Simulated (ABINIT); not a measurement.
This input was run:

```
# Datasets: ground state, then fixed potential
ndtset 2

# Pseudopotentials
pp_dirpath "./"
pseudos "Ba.LDA_PW-JTH.xml, Ti.LDA_PW-JTH.xml, O.LDA_PW-JTH.xml"

# Structure
acell 4.006 4.006 4.006 Angstrom
rprim
     1.0000000000     0.0000000000     0.0000000000
     0.0000000000     1.0000000000     0.0000000000
     0.0000000000     0.0000000000     1.0000000000
ntypat 3
znucl 56 22 8
natom 5
typat 1 2 3 3 3
xred
     0.5000000000     0.5000000000     0.5000000000
     0.0000000000     0.0000000000     0.0000000000
     0.0000000000     0.0000000000     0.5000000000
     0.0000000000     0.5000000000     0.0000000000
     0.5000000000     0.0000000000     0.0000000000

# Plane-wave basis
ecut 23.0
pawecutdg 45.0

# Exchange and correlation
ixc 7

# Bands and occupations
occopt 3
tsmear 0.05 eV

# SCF cycle
nstep 100

# Output
iomode 3
prtwf 0
prteig 0
prtebands 0
enunit 1
prtden1 1

# Dataset 1
kptopt1 1
ngkpt1 7 7 7
nshiftk1 1
shiftk1 0.0 0.0 0.0
nband1 24
tolvrs1 1.0e-9

# Dataset 2: bands along G-X-M-G-R-X
iscf2 -2
getden2 1
nband2 30
nbdbuf2 4
tolwfr2 1.0e-11
kptopt2 -5
ndivsm2 5
prteig2 1
prtvol2 -3
kptbounds2
     0.0000000000     0.0000000000     0.0000000000
     0.0000000000     0.5000000000     0.0000000000
     0.5000000000     0.5000000000     0.0000000000
     0.0000000000     0.0000000000     0.0000000000
     0.5000000000     0.5000000000     0.5000000000
     0.0000000000     0.5000000000     0.0000000000
```

System: cubic perovskite-type BaTiO3, space group Pm-3m, 5 atoms in the cell.

Method: LDA, JTH PAW LDA v2.0, no spin polarisation, no spin-orbit coupling, 7×7×7 k mesh, 626 eV cutoff (ABINIT 10.8.3 (patched build)).

What does the calculation give for the electronic structure? The path is Γ–X–M–Γ–R–X.

The bands leave a gap. The gap along this path is 1.67 eV and indirect, from the valence-band top at R to the conduction-band bottom at Γ; the smallest direct gap is 1.81 eV, at Γ. At M the top valence band lies only 0.09 eV lower. Three bands meet at the valence-band top at R: it is triply degenerate (spin aside). The direct gaps are 1.81 eV at Γ and 2.54 eV at X.

This set's barium file shifts pressures by 1.5 GPa and gaps by 0.1 eV against other sets. LDA, GGA and most meta-GGA functionals understate gaps. The cell is at −8 GPa in this functional. BaTiO3 is cubic only at high temperature; at room temperature it is distorted.

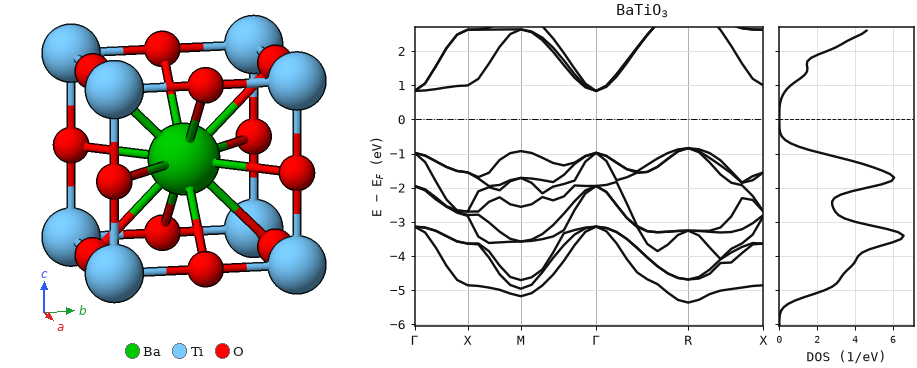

Band structure and density of states, beside the structure. Energies are counted from the Fermi level. The DOS curve is built from the levels of the k mesh with Gaussians 0.55 eV wide, which also blur the band edges; ripples of that width can come from the mesh.

Cost: the LDA band structure behind this (5 atoms in its input) took 2.9 min of wall time on one thread of Intel Xeon Platinum 8259CL (Skylake/Cascade Lake). The command was `abinit run.abi > log 2>&1`. The host was shared with other jobs.
